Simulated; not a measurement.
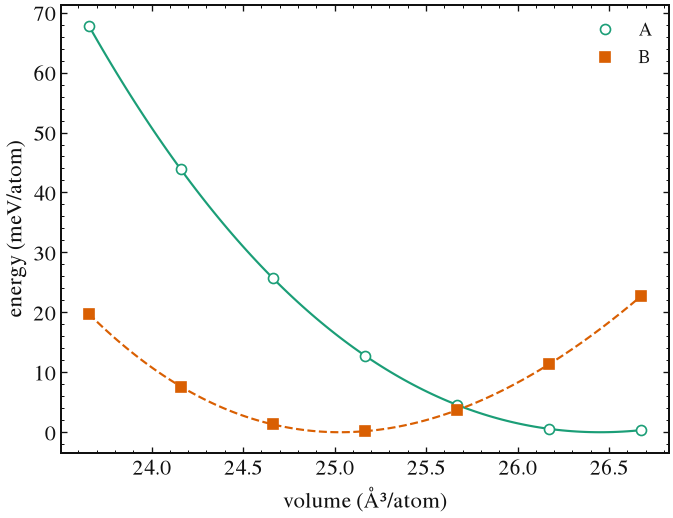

The figure compares two calculations of the energy against volume, each curve from its own zero. The first is for InP, space group F-43m (No. 216).

The cell holds 2 atoms.

Calculation: plane-wave DFT, no spin polarisation; energies at scaled volumes of the given cell, shape and fractions fixed, counted from the fit's minimum, third-order Birch-Murnaghan fit. Level: PBEsol0.

| setting | value |
| --- | --- |
| k mesh | 4×4×4 |
| occupations | Fermi–Dirac |
| smearing width | 0.05 eV |
| potentials | built-in PAW |
| wave cutoff | 420 eV |
| density cutoff | 1680 eV |

In the second, the level changes from PBEsol0 to PBE. The second calculation uses k mesh 8×8×8.

> Which of A and B is the second calculation, and what did the change do?

A. The equilibrium volume rises from 25.03 to 26.45 Å³/atom (+5.7 %) and the bulk modulus falls from 75.7 to 59.7 GPa (−21 %).

For PBEsol0, limits of the calculation: coarse k mesh.

V0 and the bulk modulus come from third-order Birch–Murnaghan fits.

Cost: 16 timed runs behind this (inputs of 2 atoms) took 1.4 to 52 s of wall time each (median 7.2 s), on 1 to 2 threads of Arm Neoverse V2 or Intel Xeon at 2.3 GHz. The hosts were shared, so the times are rough. The program was a development build.
